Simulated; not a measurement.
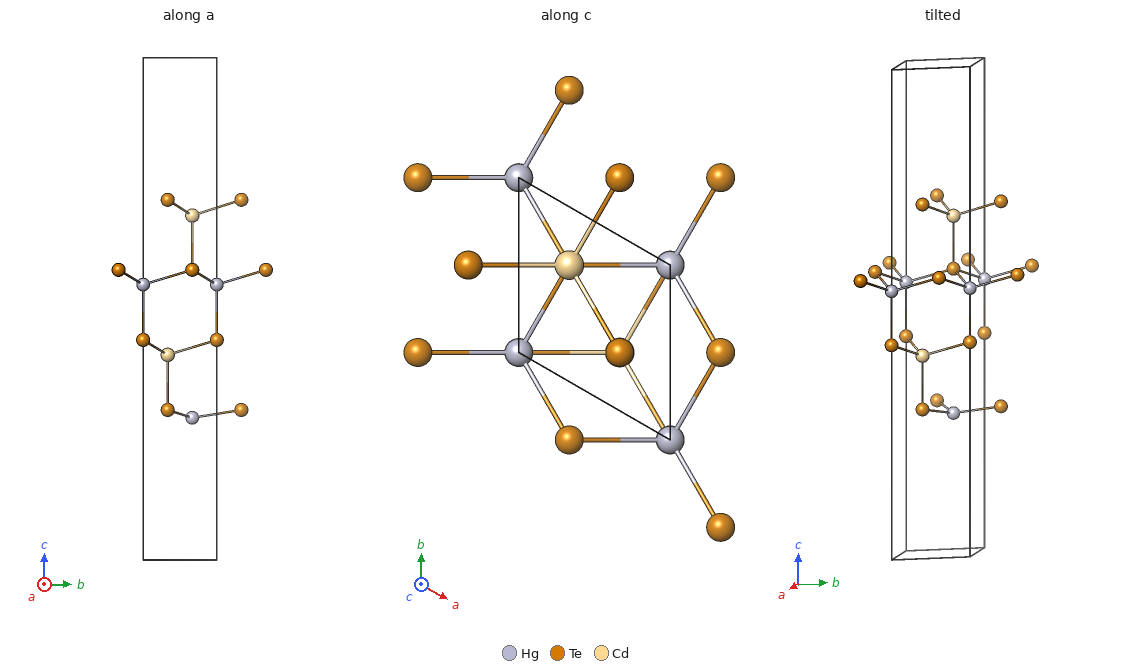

Drawn in the ball-and-stick manner and seen along the a axis, along the c axis and slightly off an axis. The box is the simulation cell; atoms on or close to its faces, edges and corners are drawn wherever they repeat. Some atoms of the next cells are drawn as well.

Chemical formula CdHgTe$_{2}$. One cell contains 2 Cd, 2 Hg, 4 Te, 8 atoms in all. The coordination shell of Cd holds four Te in a distorted tetrahedral arrangement. Hg takes two kinds of site: 1b with three Te in a trigonal planar arrangement; 1a with four Te in a distorted tetrahedral arrangement. Counting contacts within bonding distance, the coordination numbers are Te 3 to 4 (mean 3.8). The bonds build CdHgTe2 layers parallel to (001).

The cell started as a structure listed in the Materials Project, from which, or from its relaxed cell, a slab was cut. The atoms were relaxed in a fixed cell with the program, DFT PBEsol, scalar-relativistic, plane waves, PAW.

Cost: a run of the PBEsol relaxation behind this (8 atoms in its input) took 94 s on 4 threads of Arm Neoverse V2, with a peak memory of 1.4 GiB. The host was shared with other jobs. The program was a development build.
